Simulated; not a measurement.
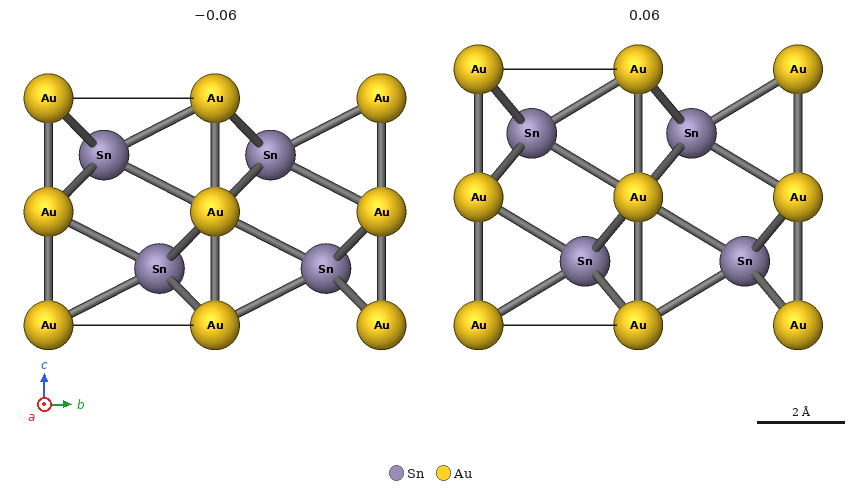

Crystalline SnAu (set up in P6_3/mmc), under uniaxial strain along c (a, b relaxed, atoms fixed by symmetry), with energies (extrapolated to zero smearing) counted from the relaxed crystal, which is the row at zero. The picture shows the first and the last member. The picture is a ball-and-stick view of the cell of the calculation, repeated 1 × 2 × 1 with one cell outlined, seen along the a axis.

Computed with an electronic-structure code: DFT PBEsol, scalar-relativistic, plane waves, PAW. Settings: plane-wave cutoff 420 eV; k-point mesh 12 × 12 × 10; occupations gaussian; smearing width 0.1 eV; no spin polarisation; force threshold 0.008 eV/Å.

```tsv
strain	energy (meV/atom)	a (Å)	c (Å)
−0.06	41.17	4.422	5.220
−0.04	16.44	4.392	5.331
−0.02	3.88	4.362	5.442
0.0	0.00	4.334	5.553
0.02	?	?	?
0.04	10.83	4.275	5.775
0.06	22.03	4.243	5.887
```

**Estimate the missing row from the others, and compare with the calculation.**

A parabola through three neighbouring rows (0.0, 0.04, 0.06) gives, with Lagrange weights, (0.3333)(0.00) + (1.0000)(10.83) + (−0.3333)(22.03) = 3.49 meV/atom. The calculation gives 2.86 meV/atom (a = 4.304 Å, c = 5.664 Å). The estimate is 0.63 meV/atom too high. From the first member to the last: Au–Au 2.610 → 2.943 Å, Au–Sn 2.867 → 2.858 Å.

The whole series:

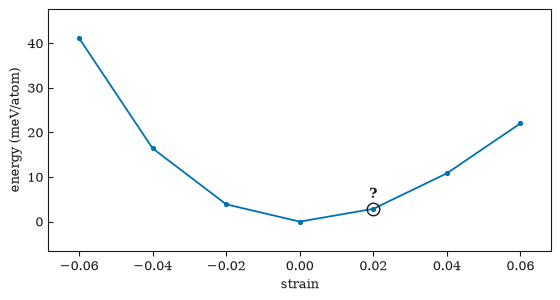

Whether another phase lies lower wasn't checked.

Wall-clock times with 4 atoms in the input, where recorded: PBEsol single point, 31 s; PBEsol cell relaxation (6 runs), 5.4 to 7.4 min each. They ran on one thread of Intel Xeon at 2.5 GHz (Skylake/Cascade Lake). Launch command: `dft run input.yaml --threads 1 --pin off --max-ram 2560MiB --backend cpu --events-out ev --progress --plain --runs-dir out`. This isn't a like-for-like benchmark. The hosts were shared, and the program was a development build.
